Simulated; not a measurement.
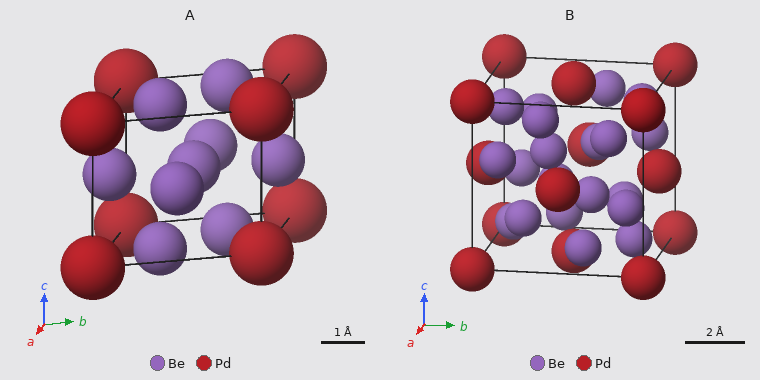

Two structures of Be5Pd, each relaxed to rest (conventional cells in solid outline, small ones repeated, not to one scale). Method: DFT PBE, scalar-relativistic, plane waves, PAW, without spin polarisation.

Question: Which structures are these?

Answer: A: CaCu₅ type, P6/mmm. B: 24 atoms a cell on a face-centred cubic lattice, F-43m.

Question: Compare their energies: which is lower?

Answer: B is lower, by 91 meV/atom at this level of theory (energies at zero smearing). Volumes: A 9.1, B 8.9 Å³/atom.

One or both may be structure types tried for this composition rather than known phases.

Time and hardware: of two timed runs behind this (PBE cell relaxation), the shorter needed 30 s of wall time and the longer 40 s, on one thread of Arm Neoverse V2. Shared hosts; development build.
